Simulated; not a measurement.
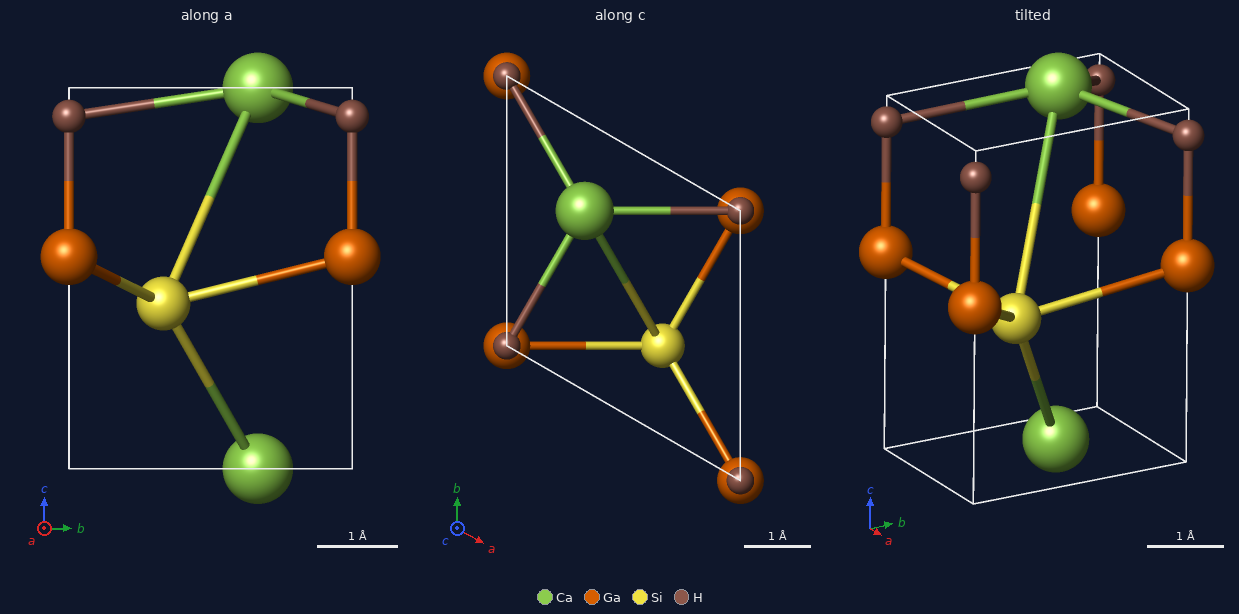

Ball-and-stick representation of a periodic structure, projected along the a axis, along the c axis and slightly off an axis. The outline marks the unit cell.

Size of the cell: a = 4.091 Å, b = 4.091 Å, c = 4.763 Å, α = 90.72°, β = 88.57°, γ = 120.00°.

Bond cut-offs: Ca–H up to 2.79 Å, Ca–Si up to 3.73 Å, Ga–H up to 2.09 Å, Ga–Si up to 3.03 Å (cut-off distances).

Formula?

Answer. CaGaSiH. The cell holds 1 Ca, 1 Ga, 1 Si, 1 H, counting shared atoms by their share.

Is the bonded network molecular, chain-like, layered or three-dimensional?

Answer. With all bonds counted the structure is a three-dimensional framework. Leaving out the bonds to Ca, what remains is GaSiH layers parallel to (001).

The initial geometry was a structure as deposited in the Crystallography Open Database. The cell was then strained or its atoms displaced on purpose. The program was used for an electronic-structure calculation on it.

Cost: the r2SCAN single point behind this (4 atoms in its input) needed 3.1 min of wall time on one thread of Arm Neoverse V2, with a peak memory of 1.2 GiB. The host was shared, and the program was a development build.
